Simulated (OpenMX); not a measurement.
**PdPt: 7 runs along one coordinate**

System: PdPt (2 atoms in the cell).
Method: Kohn-Sham DFT of a periodic cell, PBE, OpenMX 2013 PBE set, no spin polarisation (OpenMX 3.8.5).

The 7 runs differ only in the geometry, by an even scaling of the cell at fixed fractional positions. The structure derives from a Materials Project entry.

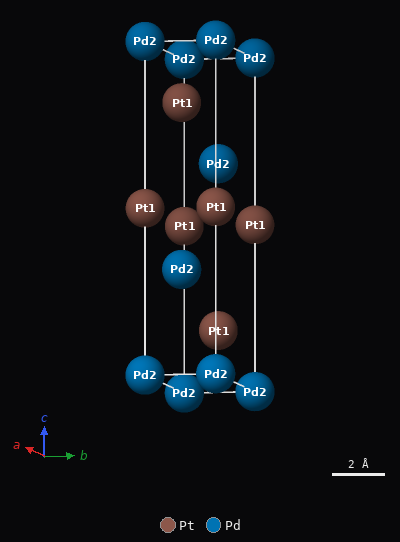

Figure 1. The structure of run 4 (spheres-only view of the cell 3 times as large as that of the calculation, set on its symmetry axes, seen at an oblique angle; atoms are numbered from 1 in the order of the input). An atom can appear more than once, as a periodic image.

## Input of run 4
```
System.CurrrentDirectory             ./
System.Name                          PdPt
DATA.PATH                            ./DFT_DATA13
level.of.stdout                      1
level.of.fileout                     0
Species.Number                       2
<Definition.of.Atomic.Species
  Pt  Pt7.0-s3p2d2f1         Pt_PBE13
  Pd  Pd7.0-s3p2d2           Pd_PBE13
Definition.of.Atomic.Species>

Atoms.Number                         2
Atoms.SpeciesAndCoordinates.Unit     FRAC
<Atoms.SpeciesAndCoordinates
    1  Pt    0.5000000000    0.5000000000    0.5000000000   8.000  8.000
    2  Pd    0.0000000000    0.0000000000    0.0000000000   8.000  8.000
Atoms.SpeciesAndCoordinates>

Atoms.UnitVectors.Unit               Ang
<Atoms.UnitVectors
     1.3834012978    0.7987071117    4.5603668681
    -1.3834012978    0.7987071117    4.5603668681
     0.0000000000   -1.5974142234    4.5603668681
Atoms.UnitVectors>

scf.XcType                           GGA-PBE
scf.SpinPolarization                 off
scf.ElectronicTemperature            580.226
scf.energycutoff                     400.0
scf.maxIter                          100
scf.EigenvalueSolver                 band
scf.Kgrid                            11 11 11
scf.Mixing.Type                      rmm-diisk
scf.Init.Mixing.Weight               0.05
scf.Min.Mixing.Weight                0.001
scf.Max.Mixing.Weight                0.3
scf.Mixing.History                   25
scf.Mixing.StartPulay                8
scf.criterion                        1.0e-8
scf.stress.tensor                    on
MD.Type                              nomd
```

Command:
```bash
openmx PdPt.dat -nt 1 > PdPt.std
```

Run 5 has the same physical settings and fractional positions; its lattice vectors (Å) are:
```
   1.392563    0.803997    4.590569
  -1.392563    0.803997    4.590569
   0.000000   -1.607993    4.590569
```

## Results, with one run withheld

| run | volume per atom (Å³) | free energy per atom, from the lowest run given (meV) |
| --- | --- | --- |
| 1 | 14.210 | 133.13 |
| 2 | 14.512 | 84.73 |
| 3 | 14.814 | 48.45 |
| 4 | 15.117 | 23.29 |
| 5 | 15.419 | ? |
| 6 | 15.721 | 0.02 |
| 7 | 16.024 | 0.00 |

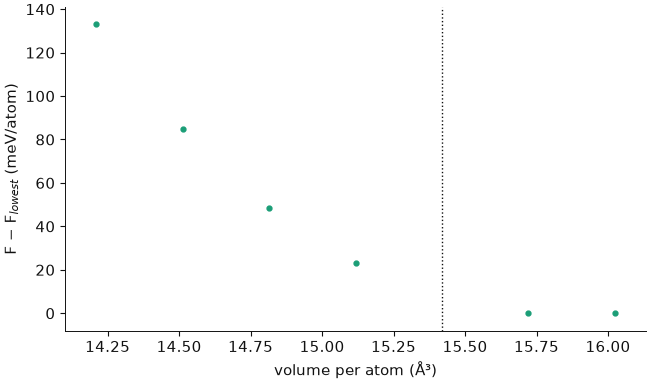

Figure 2. Free energy per atom of the runs given; the dotted line marks run 5.

What should run 5 give?

A cubic polynomial in V^(−2/3) (the Birch–Murnaghan form), fitted to the 6 runs given, misses them by at most 0.11 meV per atom. With x = V^(−2/3) − 0.16409 Å⁻², it reads F = 28.354 + 10296 x + 9.3729e+05 x² + 5.1602e+06 x³ (meV per atom). At run 5 it gives 7.46 meV per atom, and the run itself gives 7.65. The fit has its minimum at 15.874 Å³ per atom, where V d²F/dV² gives 191 GPa. Cell shape and fractional positions are held, so this is the stiffness under even scaling; the relaxed bulk modulus wasn't computed.

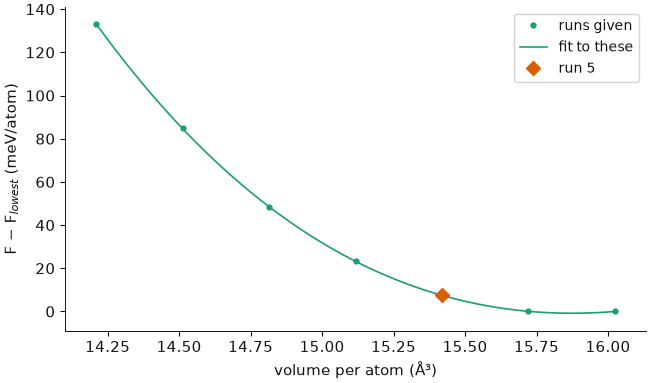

Figure 3. The fit and the withheld run.

## Some lines of the output (run 5)
```
[...]
  Cell_Volume =    208.105443997813 (Bohr^3)
        Total energy (Hartree) at MD = 1
   kloop=0
   kloop=1
   kloop=665
```

Notes: Spin–orbit coupling is left out, which matters for Pt. With a small basis of atomic orbitals these values can differ much from converged plane-wave results.

Timing: 7 timed runs behind this (PBE single point; inputs of 2 atoms) needed 80 s to 2 min of wall time each (median 1.9 min), on one thread of AMD EPYC 9R45 (Zen 5). The hosts were shared with other jobs, which can slow a run.
